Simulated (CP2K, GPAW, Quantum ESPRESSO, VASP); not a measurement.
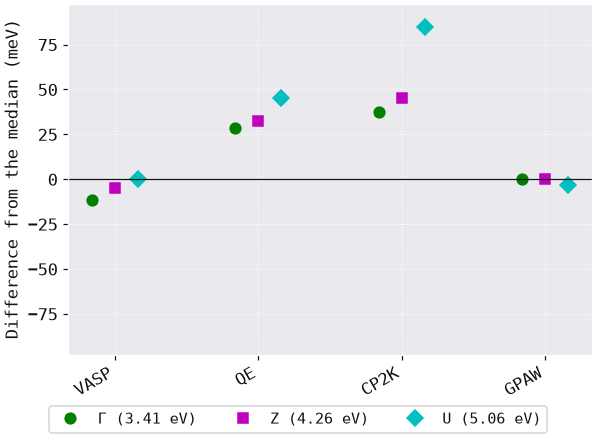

Lowest conduction level at each named k point, counted from the valence-band top at Γ, for HfO₂, space group Pnma (No. 62), 12 atoms in the cell; a = 5.56 Å, b = 3.33 Å, c = 6.50 Å, α = 90.00°, β = 90.00°, γ = 90.00°. Four programs ran PBE (no spin polarisation, no spin-orbit coupling) on the same cell and 5×8×4 k mesh. The plot shows each result less the median of the plane-wave runs, which the legend gives. In reduced coordinates of the cell that was run, Z is (0, 0, −0.5) and U is (0, −0.5, −0.5).

Question: What spread should one expect between these programs?

Answer: The plane-wave programs (GPAW, VASP and Quantum ESPRESSO) agree within 49 meV at these points; their potentials differ as well, also in the shells treated as valence. CP2K departs by up to +85 meV (at U).

| program | kind | valence electrons | Γ (eV) | Z (eV) | U (eV) |
| --- | --- | --- | --- | --- | --- |
| VASP | plane waves | 88 | 3.402 | 4.255 | 5.064 |
| Quantum ESPRESSO | plane waves | 96 | 3.443 | 4.293 | 5.109 |
| CP2K | local basis | 96 | 3.451 | 4.305 | 5.148 |
| GPAW | plane waves | 96 | 3.414 | 4.260 | 5.060 |

Settings. VASP PAW PBE potentials, release 64 (Hf_pv, O), 520 eV cutoff, Fermi-Dirac smearing of 0.05 eV (VASP 6.6.1). SSSP 1.3 efficiency PBE, 816 eV cutoff, Fermi-Dirac smearing of 0.05 eV (Quantum ESPRESSO 7.5). POTENTIAL_UZH Hf GTH-PBE-q12, O GTH-PBE-q6; TZVP-MOLOPT-PBE-GTH basis, Fermi-Dirac smearing of 0.05 eV (CP2K 2026.2). GPAW PAW data sets (gpaw-data 1.2.1), 800 eV cutoff, Fermi-Dirac smearing of 0.05 eV (GPAW 26.7.0).

Spin-orbit coupling is left out, which matters for Hf. LDA, GGA and most meta-GGA functionals understate gaps. The usual form of HfO2 is monoclinic. CP2K: the basis of atomic orbitals isn't converged, which shifts gaps and empty levels.

Wall-clock times with 12 atoms in the input: PBE single point in Quantum ESPRESSO, 4.1 min on 2 MPI ranks. Time covers all that its run computed. The hosts were shared with other jobs, which can slow a run.
